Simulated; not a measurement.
Single-point calculation, with input and output: SiC16 (part 3 of 4)

SiC16 (slab, 17 atoms in the cell); DFT PBE+D3(BJ), scalar-relativistic, plane waves, PAW, PAW set soft_1, spin-polarised; cutoff 420 eV, 6×6×1 k-mesh, Gaussian smearing of 0.05 eV, collinear spins. The structure derives from a Materials Project entry.

Geometry of the input (Å; fractional positions):
```
4.9299  0.0000  0.0000
0.0000  4.4224  0.0000
0.0000  0.0000  22.6937
C  0.2500  0.4155  0.1763
C  0.7500  0.4155  0.1763
C  0.0000  0.5196  0.2002
C  0.5000  0.5196  0.2002
C  0.0000  0.7272  0.2481
C  0.5000  0.7272  0.2481
C  0.2500  0.8313  0.2720
C  0.7500  0.8313  0.2720
C  0.2500  0.0442  0.3199
C  0.7500  0.0442  0.3199
C  0.0000  0.1501  0.3426
C  0.5000  0.1501  0.3426
C  0.0000  0.3780  0.3901
C  0.5000  0.3780  0.3901
C  0.2500  0.4764  0.4095
C  0.7500  0.4764  0.4095
Si 0.4167  1.1431  0.5197
```

### What the program printed, continued
```
SCF iter  34: F=-4637.464160 eV  HF=-4637.468220 eV  |F-HF|=4.06e-3  |Δ(HF+E_count)|=   9.75e-3  Δρ=1.24e-3 (↑1.24e-3 ↓1.20e-3)  dr2=1.15e-2  dr2_m=5.53e-3  M=-2.860 μB ∫|m|=5.891 μB  β_m=0.72  ethr=1.05e-5  p=0.093 e·Å  D=3.41e-2 V/Å  ΔV_dip=-0.77 eV  dr2_dipole=3.15e-3  V_vac-E_F(+/−)=4.00/4.77 eV  ⟨swp⟩=3.2  Hψ=4077  notcnv=0  defer=421
SCF iter  35: F=-4637.478813 eV  HF=-4637.478895 eV  |F-HF|=8.12e-5  |Δ(HF+E_count)|=   1.07e-2  Δρ=3.14e-4 (↑3.14e-4 ↓2.95e-4)  dr2=8.28e-4  dr2_m=2.92e-4  M=-2.779 μB ∫|m|=5.748 μB  β_m=0.80  ethr=1.05e-5  p=0.096 e·Å  D=3.50e-2 V/Å  ΔV_dip=-0.80 eV  dr2_dipole=2.87e-5  V_vac-E_F(+/−)=4.00/4.79 eV  ⟨swp⟩=2.0  Hψ=3539  notcnv=0  defer=423
SCF iter  36: F=-4637.478183 eV  HF=-4637.478724 eV  |F-HF|=5.40e-4  |Δ(HF+E_count)|=   1.71e-4  Δρ=3.60e-4 (↑3.60e-4 ↓2.53e-4)  dr2=8.40e-4  dr2_m=3.74e-4  M=-2.738 μB ∫|m|=5.703 μB  β_m=0.87  ethr=1.22e-6  p=0.095 e·Å  D=3.48e-2 V/Å  ΔV_dip=-0.79 eV  dr2_dipole=3.05e-4  V_vac-E_F(+/−)=4.00/4.79 eV  ⟨swp⟩=3.0  Hψ=3672  notcnv=0  defer=425
SCF iter  37: F=-4637.478545 eV  HF=-4637.478762 eV  |F-HF|=2.17e-4  |Δ(HF+E_count)|=   3.82e-5  Δρ=3.65e-4 (↑3.65e-4 ↓3.05e-4)  dr2=6.79e-4  dr2_m=4.27e-4  M=-2.737 μB ∫|m|=5.707 μB  β_m=0.82  ethr=1.22e-6  p=0.094 e·Å  D=3.45e-2 V/Å  ΔV_dip=-0.78 eV  dr2_dipole=2.10e-4  V_vac-E_F(+/−)=4.01/4.79 eV  ⟨swp⟩=2.3  Hψ=2349  notcnv=0  defer=425
SCF iter  38: F=-4637.479557 eV  HF=-4637.479447 eV  |F-HF|=1.11e-4  |Δ(HF+E_count)|=   6.85e-4  Δρ=2.16e-4 (↑2.01e-4 ↓2.16e-4)  dr2=1.30e-4  dr2_m=1.68e-4  M=-2.753 μB ∫|m|=5.736 μB  β_m=0.73  ethr=9.98e-7  p=0.094 e·Å  D=3.42e-2 V/Å  ΔV_dip=-0.78 eV  dr2_dipole=6.63e-6  V_vac-E_F(+/−)=4.01/4.79 eV  ⟨swp⟩=2.1  Hψ=2903  notcnv=0  defer=425
SCF iter  39: F=-4637.479798 eV  HF=-4637.479815 eV  |F-HF|=1.76e-5  |Δ(HF+E_count)|=   3.69e-4  Δρ=6.04e-5 (↑6.04e-5 ↓3.82e-5)  dr2=3.51e-5  dr2_m=8.44e-6  M=-2.770 μB ∫|m|=5.770 μB  β_m=0.87  ethr=1.92e-7  p=0.094 e·Å  D=3.42e-2 V/Å  ΔV_dip=-0.78 eV  dr2_dipole=7.15e-6  V_vac-E_F(+/−)=4.01/4.79 eV  ⟨swp⟩=3.0  Hψ=3691  notcnv=0  defer=425
SCF iter  40: F=-4637.479829 eV  HF=-4637.479829 eV  |F-HF|=7.28e-8  |Δ(HF+E_count)|=   1.35e-5  Δρ=3.02e-5 (↑3.02e-5 ↓2.33e-5)  dr2=7.80e-6  dr2_m=2.66e-6  M=-2.770 μB ∫|m|=5.776 μB  β_m=0.93  ethr=5.16e-8  p=0.094 e·Å  D=3.43e-2 V/Å  ΔV_dip=-0.78 eV  dr2_dipole=4.52e-8  V_vac-E_F(+/−)=4.01/4.79 eV  ⟨swp⟩=2.3  Hψ=2823  notcnv=0  defer=425
SCF iter  41: F=-4637.479833 eV  HF=-4637.479836 eV  |F-HF|=2.46e-6  |Δ(HF+E_count)|=   7.16e-6  Δρ=1.69e-5 (↑1.69e-5 ↓1.27e-5)  dr2=4.25e-6  dr2_m=5.39e-7  M=-2.770 μB ∫|m|=5.779 μB  β_m=0.90  ethr=1.15e-8  p=0.094 e·Å  D=3.43e-2 V/Å  ΔV_dip=-0.78 eV  dr2_dipole=4.40e-7  V_vac-E_F(+/−)=4.01/4.79 eV  ⟨swp⟩=2.1  Hψ=2934  notcnv=0  defer=425
SCF iter  42: F=-4637.479837 eV  HF=-4637.479837 eV  |F-HF|=1.68e-7  |Δ(HF+E_count)|=   1.01e-6  Δρ=7.60e-6 (↑7.60e-6 ↓4.00e-6)  dr2=5.50e-7  dr2_m=1.04e-7  M=-2.770 μB ∫|m|=5.779 μB  β_m=0.91  ethr=6.25e-9  p=0.094 e·Å  D=3.42e-2 V/Å  ΔV_dip=-0.78 eV  dr2_dipole=2.14e-9  V_vac-E_F(+/−)=4.01/4.79 eV  ⟨swp⟩=2.0  Hψ=2781  notcnv=0  defer=425
SCF iter  43: F=-4637.479837 eV  HF=-4637.479837 eV  |F-HF|=1.99e-8  |Δ(HF+E_count)|=   2.34e-7  Δρ=3.19e-6 (↑2.78e-6 ↓3.19e-6)  dr2=8.13e-8  dr2_m=2.73e-8  M=-2.770 μB ∫|m|=5.780 μB  β_m=0.95  ethr=1.47e-10  p=0.094 e·Å  D=3.42e-2 V/Å  ΔV_dip=-0.78 eV  dr2_dipole=1.13e-9  V_vac-E_F(+/−)=4.01/4.79 eV  ⟨swp⟩=33.0  Hψ=24901  notcnv=0
SCF iter  44: F=-4637.479837 eV  HF=-4637.479837 eV  |F-HF|=1.29e-8  |Δ(HF+E_count)|=   7.65e-8  Δρ=1.67e-6 (↑1.67e-6 ↓1.22e-6)  dr2=4.20e-8  dr2_m=5.77e-9  M=-2.770 μB ∫|m|=5.780 μB  ethr=1.20e-10  p=0.094 e·Å  D=3.42e-2 V/Å  ΔV_dip=-0.78 eV  dr2_dipole=4.54e-9  V_vac-E_F(+/−)=4.01/4.79 eV  ⟨swp⟩=12.9  Hψ=14372  notcnv=0
SCF 1 converged in 44 iterations: F = -4637.479837 eV  dr2 = 4.20e-8
  greatest PAW one-centre occupation: 0.763 electrons in one spin orbital (limit 2), on the Si atom at site 16 (counted from 0), in its partial waves of l = 0
```

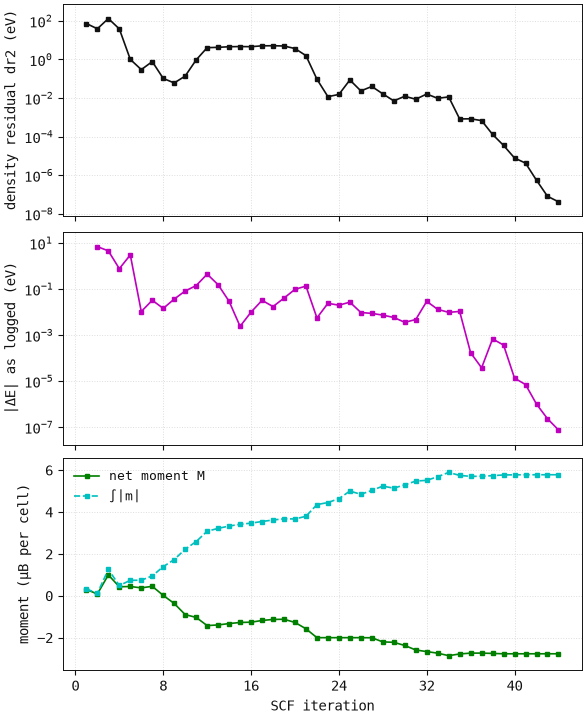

**Figure 1.** Convergence of the self-consistent field: density residual dr2, size of the energy change and magnetic moment against the SCF iteration. The residual falls unevenly and jumps up by a factor of two or more 6 times on the way down. The net moment goes from 0.3 to −2.8 μB per cell, with excursions between −2.9 and 1.0 on the way.

```
at 2 of the mixer's solves, the last at iteration 31, it left a direction of its history that read negative out of its fit and stepped the other way along it
WARN: The output density's exchange-correlation potential varies sharply where the density is thin. Do not read a vacuum level from v_tot or v_xc, or from such a field of the output density. On a cell that repeats whose density bears no net charge and no dipole along the vacuum's axis use v_es (v_loc + v_h of the components); under efield.dipole_correction with no amplitude use v_es + v_field, which holds any external_charges[].barrier, or the levels of the report's work_function block, which leave it out; under a non-zero efield.amplitude the vacuum is tilted and has no level; on a cell that repeats and bears such a dipole with no correction it is tilted too, and efield.dipole_correction with no amplitude gives each side of its ramp a level where efield: is served; in a cell that repeats whose density bears a net charge (total_charge, or a fill off its count) it is curved and has none; of a slab under crystal.periodic whose density bears no net charge use v_es, which has a level on each side, short of where the two are joined; of another it falls or rises all the way out and has none; of a slab beside external_charges read slab_vacuum_level instead, which it has where they leave it neutral. The grid or the basis barely resolves most such structure, and the values can differ between equally converged runs; as a rule a tighter scf.convergence.dr2_threshold does not remove it. Where the density itself ripples (under the LDA too) a higher basis.ecutwfc lessens it. The files hold the spikes' plane waves up to the density's cutoff. Files: v_tot_of_output_density and the like, and their columns of v_z.tsv (output.write_potential); v_xc_of_output_density and the like, and their columns of v_comp_z.tsv (output.write_potential_components). Measured: with its Gaussian average of σ = 0.25 Å subtracted twice, the exchange-correlation potential is over 0.1 eV at 572 of the grid points where the equally averaged density (valence and model cores) is under 1e-3 e/Å³, and 0.463 eV at the most among them, at an averaged density of 8.5e-4 e/Å³. The input density's (outcome.potential() and, of a run that writes arrays, v_tot and v_xc) is over 0.1 eV, so measured, at 267 points of its own thin density, 0.464 eV at the most. See output.write_potential in the manual, Limitations
SCF converged after 44 iterations
Magnetization: -2.7704 μB (32.6148 up, 35.3852 down)
Absolute magnetization: 5.7900 μB (∫|ρ↑−ρ↓|, with the PAW one-centre terms)
Spin contamination: 1.1343 ħ² per cell (⟨S²⟩ above its minimum at these occupations)
Per-site moments (μB) at R_I (Å): [(-0.4342000085580017, 0.5870439067666761), (-0.4339174885250448, 0.587043906766676), (0.0036143623502672135, 0.5870406084232294), (0.003638922588963882, 0.5870406084232294), (-0.05607644829616421, 0.5870406084232294), (-0.0575342668894808, 0.5870406084232294), (0.003383554265107397, 0.587043906766676), (0.0039009392828715274, 0.5870439067666758), (-0.008806453033988412, 0.583967833040993), (-0.004901043681591033, 0.5839678330409929), (-0.041049340003415556, 0.5839678330409929), (-0.03558656726580958, 0.583967833040993), (0.008786550269640807, 0.5691573481314635), (0.0030730949774693847, 0.5691573481314636), (-0.23837382676435567, 0.5691573481314636), (-0.31267096985329784, 0.5691573481314635), (0.6984284623250266, 1.2442326326915862)]
Free energy (F): -4637.479837 eV
Harris-Foulkes:  -4637.479837 eV  (|F-HF|=1.29e-8)
Internal energy: -4637.474996 eV  (E = F + TS)
E sigma→0 (E₀):  -4637.477417 eV
Entropy (-TS):   -0.004841 eV (-0.285 meV/atom)
Fermi energy:    -0.725861 eV
Dipole field:    D = 0.034294 V/Å  (p = 0.093770 e·Å, saw-weighted, corrected)
Work function:   Φ+ = 4.0112 eV   Φ− = 4.7895 eV
Levels:          The Fermi level and band energies are counted from a zero that moves with the ramp; work functions are not
--- Per-component energies (eV) ---
  E_band       = -618.667056
  E_kinetic    = 1430.313047
  E_local      = -35788.676932  (includes V_loc(G=0)·N_el)
  E_nonlocal   = 400.378142
  E_hartree    = 17209.389357
  E_xc         = -796.410924
  E_vxc        = -957.245212  (∫ρ·V_xc dr)
  E_paw        = -2110.346543  (= ΣΔE_a)
  E_vpaw       = -124.305049  (= ΣTr[D̂ρ^β])
  E_aug_tail   = 0.000312  (compensation charges beyond the density's cutoff)
  E_efield     = 0.001608  (sawtooth field / dipole correction)
  E_vefield    = 2.116124  (∫n·V_field dr)
  E_ewald      = 15020.014159
  E_disp       = -2.137222  (pairwise vdW)
  E_smearing   = -0.004841  (= −TS)
  E_closure    = -0.000000  (closes the sum)
  Σ components = -4637.479837   (vs F -4637.479837, Δ=0.00e0)
--- Forces (eV/Å), atoms counted from 1 ---
  atom   1  C     -0.00565511     1.67662685     2.00828694
  atom   2  C      0.00547011     1.67786141     2.00927062
  atom   3  C     -0.00510230    -2.14530725    -2.57222979
  atom   4  C      0.00450125    -2.14002384    -2.56810862
  atom   5  C     -0.01148544     0.68367576     0.86012968
  atom   6  C      0.00985290     0.67996109     0.86268098
  atom   7  C     -0.01371569    -0.13854534    -0.18774381
  atom   8  C      0.01611274    -0.15113016    -0.19940816
  atom   9  C      0.01205298    -0.10508867    -0.14007101
  atom  10  C     -0.02081659    -0.13457087    -0.18096437
  atom  11  C     -0.10631173     0.41187964     0.20736391
  atom  12  C      0.13226151     0.40345035     0.10335035
  atom  13  C     -0.16367746    -0.43707346    -0.72073076
  atom  14  C      0.09834586    -0.79895105    -1.12806096
  atom  15  C      0.20577600     0.10211869     2.20167765
  atom  16  C     -0.03944808    -0.09870636     0.80906607
  atom  17  Si    -0.11816044     0.51383402    -1.36446152
  max |Σ_I F_I| component: 4.72e-5 eV/Å
--- Band table (eV; the first three rows and the last of 40) ---
  k-point 0 ↑: bands = ["-19.9382", "-18.8246", "-17.1888", "-15.7169", "-15.6535", "-15.3579", "-15.0596", "-14.0649", "-13.0966", "-12.9396", "-11.9136", "-11.7434", "-11.4752", "-8.9628", "-8.6483", "-8.2155", "-8.0582", "-7.4259", "-7.2042", "-6.9305", "-6.8061", "-6.2209", "-5.7426", "-5.7138", "-5.1539", "-4.1499", "-4.1247", "-3.1943", "-3.0468", "-2.7148", "-1.3918", "-1.0375", "-0.5254", "-0.5197", "-0.2665", "-0.1139", "0.1348", "0.2514", "0.5146", "0.9002", "1.2287", "1.5330", "2.3512", "2.9301", "3.9095", "4.1763", "4.3805", "4.8213", "5.2698", "5.4522", "5.8700", "6.6544"]
  k-point 1 ↑: bands = ["-19.8920", "-18.8237", "-17.2310", "-15.6821", "-15.6233", "-15.3936", "-15.0598", "-14.0633", "-13.1250", "-12.9656", "-11.9101", "-11.7682", "-11.4978", "-8.9407", "-8.6501", "-8.2101", "-8.0692", "-7.7182", "-7.4150", "-6.9205", "-6.5834", "-6.2210", "-5.7297", "-5.4270", "-5.1603", "-4.1554", "-3.9358", "-3.3482", "-3.1863", "-2.7671", "-1.3356", "-1.0161", "-0.7147", "-0.5341", "-0.4692", "-0.2539", "0.2105", "0.2603", "0.5764", "1.1084", "1.4487", "1.6585", "2.4022", "3.1026", "4.0860", "4.3389", "4.7838", "4.9529", "5.2072", "5.8351", "6.1314", "6.8355"]
  k-point 2 ↑: bands = ["-19.7890", "-18.8318", "-17.3170", "-15.6056", "-15.5591", "-15.4615", "-15.0659", "-14.0653", "-13.1845", "-13.0162", "-11.9065", "-11.8155", "-11.5421", "-8.8859", "-8.6544", "-8.4134", "-8.1984", "-7.8302", "-7.3948", "-6.8999", "-6.6823", "-6.2217", "-5.7215", "-5.1733", "-4.9245", "-4.1662", "-3.6068", "-3.4947", "-3.4273", "-2.8828", "-1.6642", "-1.0775", "-0.6910", "-0.5463", "-0.4234", "-0.3757", "0.0986", "0.3333", "0.5249", "1.4667", "1.8803", "1.9452", "2.5314", "3.6100", "4.5144", "4.7000", "5.0995", "5.2836", "5.6484", "6.0754", "6.3945", "6.8172"]
  k-point 19 ↓: bands = ["-18.7699", "-18.7624", "-18.0339", "-18.0096", "-16.6753", "-16.6424", "-14.8818", "-14.8605", "-11.7790", "-11.7643", "-10.2222", "-10.2146", "-10.0609", "-10.0493", "-8.9701", "-8.9562", "-8.4806", "-8.4511", "-7.5371", "-7.5276", "-7.3851", "-7.3034", "-6.6078", "-6.3614", "-6.3468", "-5.8064", "-5.6867", "-3.9065", "-3.8784", "-3.1880", "-3.1866", "-2.3640", "-2.2926", "-2.1724", "-1.9766", "-0.1148", "0.1837", "0.5750", "1.0023", "1.0943", "3.0493", "3.1056", "4.6460", "5.2931", "5.3167", "5.8803", "5.9996", "6.2069", "6.2094", "6.4550", "6.7637", "6.8240"]
--- Löwdin populations: 17 sites ---
  site symbol       q [e]    m [muB]
     0      C      3.9238    -1.2296
     1      C      3.9243    -1.2290
     2      C      3.9881     0.1147
     3      C      3.9882     0.1147
     4      C      3.9591    -0.1245
     5      C      3.9575    -0.1282
     6      C      3.9579     0.0223
     7      C      3.9573     0.0230
     8      C      3.9604    -0.0100
     9      C      3.9623    -0.0032
    10      C      3.9522    -0.0891
    11      C      3.9577    -0.0775
    12      C      3.9774     0.0851
    13      C      3.9766     0.0660
    14      C      4.0400    -0.6973
    15      C      3.9776    -0.9394
    16     Si      3.8747     1.3717
  spilling = 0.009776 (of n_electrons = 68.000000)
```

### File populations.tsv
```
# site	symbol	l	j	q_up	q_dn
# orbitals = lowdin
# n_electrons = 68.000000
# spilling = 0.009776
0	C	0_2S	-	0.439721	0.636553
0	C	1_2P	-	0.907408	1.940142
1	C	0_2S	-	0.439451	0.636489
1	C	1_2P	-	0.908205	1.940156
2	C	0_2S	-	0.457558	0.446078
2	C	1_2P	-	1.593868	1.490618
3	C	0_2S	-	0.457535	0.446065
3	C	1_2P	-	1.593934	1.490669
4	C	0_2S	-	0.443048	0.460293
4	C	1_2P	-	1.474249	1.581513
5	C	0_2S	-	0.443172	0.460512
5	C	1_2P	-	1.471474	1.582377
6	C	0_2S	-	0.450884	0.452129
6	C	1_2P	-	1.539220	1.515717
7	C	0_2S	-	0.451019	0.452113
7	C	1_2P	-	1.539130	1.515065
8	C	0_2S	-	0.448696	0.451247
8	C	1_2P	-	1.526515	1.533939
9	C	0_2S	-	0.448881	0.450800
9	C	1_2P	-	1.530655	1.531922
10	C	0_2S	-	0.449807	0.466520
10	C	1_2P	-	1.481734	1.554163
11	C	0_2S	-	0.451421	0.465689
11	C	1_2P	-	1.488654	1.551912
12	C	0_2S	-	0.450634	0.440861
12	C	1_2P	-	1.580576	1.505297
13	C	0_2S	-	0.452518	0.442939
13	C	1_2P	-	1.568777	1.512342
14	C	0_2S	-	0.471385	0.573507
14	C	1_2P	-	1.199979	1.795170
15	C	0_2S	-	0.454393	0.589527
15	C	1_2P	-	1.064683	1.868982
16	Si	0_3S	-	0.990742	0.988533
16	Si	1_3P	-	1.632469	0.262968
```

A run of the PBE+D3(BJ) single point behind this (17 atoms in its input) needed 58 s (wall time) on 2 threads of AMD EPYC 9R45 (Zen 5), with a peak memory of 1.2 GiB. The command was `dft run input.yaml --threads 2 --pin off --max-ram 6144MiB --backend cpu --events-out ev --progress --plain --runs-dir out`. The host was shared, so the time is rough. The program was a development build.
